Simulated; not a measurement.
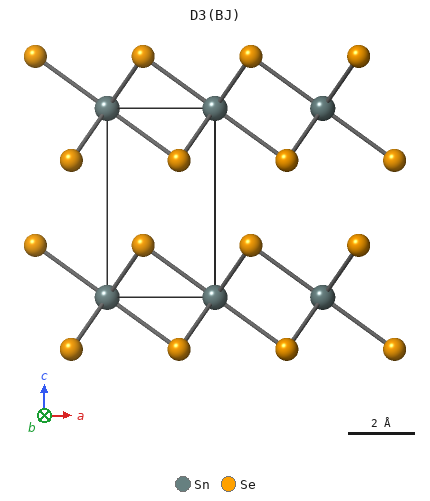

A crystal of SnSe₂ (set up in P-3m1), relaxed (cell and atoms) with several dispersion corrections. The picture shows the result with D3(BJ). Style: ball-and-stick. Shown: the cell of the calculation, repeated 2 × 1 × 1 with one cell outlined, along the b axis.

Computed with an electronic-structure code: PBEsol, built-in PAW. (plane-wave cutoff 420 eV; k-point mesh 8 × 8 × 5; occupations fermi-dirac; smearing width 0.05 eV; no spin polarisation; cell and atoms relaxed; force threshold 0.01 eV/Å)

```csv
dispersion correction,volume (Å³/atom),a (Å),c (Å)
D3(BJ),23.912,3.793,5.759
D4,?,?,?
none,25.890,3.820,6.146
D3(BJ)-ATM,24.079,3.795,5.793
```

Fill in the missing row.

Answer. With D4 the volume falls between D3(BJ)-ATM (24.079) and none (25.890). The calculation gives 24.461 Å³/atom (a = 3.802 Å, c = 5.863 Å). In order of volume: D3(BJ) < D3(BJ)-ATM < D4 < none; the spread is 8.3 %.

Limits of the set-up: without a dispersion correction the spacing of layers or molecules that only dispersion holds together is unreliable.

Run times: 4 timed runs behind this (inputs of 3 atoms) needed 12 to 18 s of wall time each, on 2 threads of Intel Xeon Platinum 8375C (Ice Lake). Among them: PBEsol cell relaxation, 12 s; PBEsol+D3(BJ) cell relaxation, 18 s. The times give a sense of scale, and aren't a controlled comparison. The hosts were shared with other jobs. The program was a development build.
